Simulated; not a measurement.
Read the following structure.

```
CELL_PARAMETERS angstrom
2.98613 0.00000 0.00000
-1.49306 2.58606 0.00000
0.00000 0.00000 24.75265
ATOMIC_POSITIONS crystal
Ta 0.66667 0.33333 0.30300
Ta 0.33333 0.66667 0.40150
Ta 0.00000 0.00000 0.50000
Ta 0.66667 0.33333 0.59850
Ta 0.33333 0.66667 0.69700
```

**Give a crystallographic description of this input.**

The element is tantalum. The cell holds five atoms. Ta takes three kinds of site: 2d with nine Ta at 2.99 Å; 2d with twelve Ta in a cuboctahedral arrangement at 2.99 Å; 1b with twelve Ta in a cuboctahedral arrangement at 2.99 Å. The bonds build Ta layers parallel to (001).

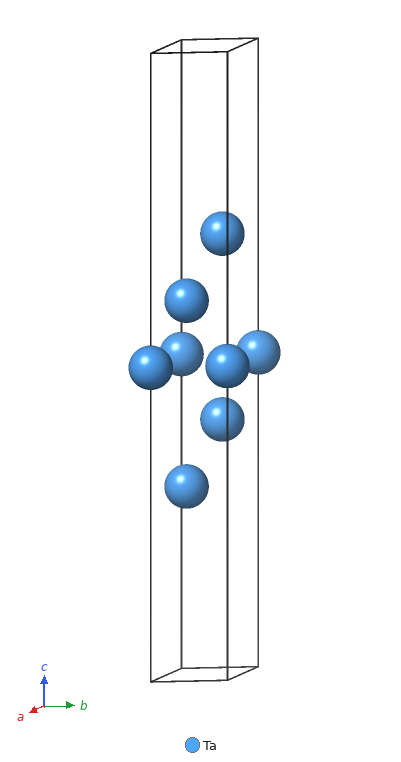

View slightly off an axis, drawn as a spheres-only model. The simulation cell is outlined; an atom on or near a face, edge or corner is repeated at each equivalent position. Colours: tantalum blue.

Origin of the cell: a structure as deposited in the Crystallography Open Database, from which, or from its relaxed cell, a slab was cut. Earlier steps of the study, as a rule a relaxation of our own, may have changed the cell and positions, so they can lie some per cent off the listed ones. It went into a calculation with the program.

Run time: the PBE single point behind this (5 atoms in its input) needed 15 s on one thread of Arm Neoverse V1, with a peak memory of 0.39 GiB. The command was `dft run input.yaml --threads 1 --pin off --max-ram 2560MiB --backend cpu --events-out ev --progress --plain --runs-dir out`. The host was shared, so the time is rough. The program was a development build.
